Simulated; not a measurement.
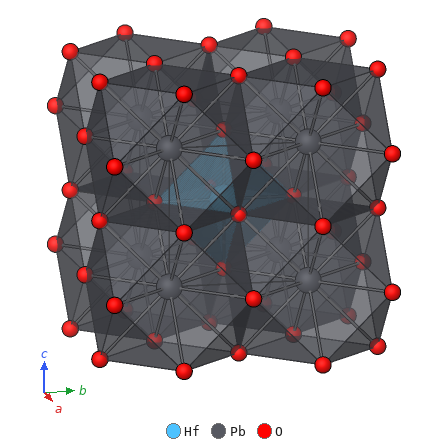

System: HfPbO₃, space group Pm-3m (No. 221). The picture shows the conventional cell.

Input file:
```
crystal:
  lattice:
    - [4.1188547109, 0.0, 0.0]
    - [0.0, 4.1188547109, 0.0]
    - [0.0, 0.0, 4.1188547109]
  atoms:
    - { symbol: Hf, position: [0.5, 0.5, 0.5] }
    - { symbol: Pb, position: [0.0, 0.0, 0.0] }
    - { symbol: O, position: [0.0, 0.5, 0.5] }
    - { symbol: O, position: [0.5, 0.0, 0.5] }
    - { symbol: O, position: [0.5, 0.5, 0.0] }
basis:
  ecutwfc: 420
kpoints:
  mp_grid: { grid: [8, 8, 8] }
hamiltonian:
  xc: pbesol
scf:
  occupations: { method: fixed }
output:
  eigenvalues: true
phonons:
  method: dfpt
  dielectric: true
  rigid_motions: translations
  eigenvectors: true
```

Launched with:
```bash
dft run input.yaml --threads 2 --pin off --max-ram 7168MiB --backend cpu --events-out ev --progress --plain --runs-dir out
```

Calculation: infrared-active and silent optical phonons at the zone centre of an insulator with atoms at rest in the given cell, intensity summed over the level, zero macroscopic field, imaginary frequencies are negative; PAW. Level: PBEsol, no spin polarisation.

| setting | value |
| --- | --- |
| wave cutoff | 420 eV |
| k mesh | 8×8×8 |
| occupations | fixed |
| pressure | 0 GPa |

Predict the infrared spectrum of the zone-centre phonons.

Three modes are imaginary, the softest at 119.4i cm⁻¹, so the structure is dynamically unstable. The strongest infrared line is at 569.3 cm⁻¹, followed by 141.0 (59 % of it).

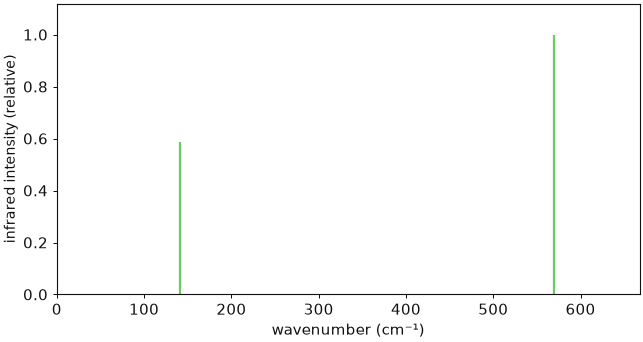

The spectrum is scaled to its strongest line. These are zero-field (TO) frequencies; inactive modes don't show. Modes with imaginary frequency are left out of the spectrum.

Limits of the calculation: response not fully shown to be converged on the k mesh.

Cost: the PBEsol phonon run behind this took 5.6 min on 2 threads of Arm Neoverse N1, with a peak memory of 2 GiB. The host was shared, and the program was a development build.
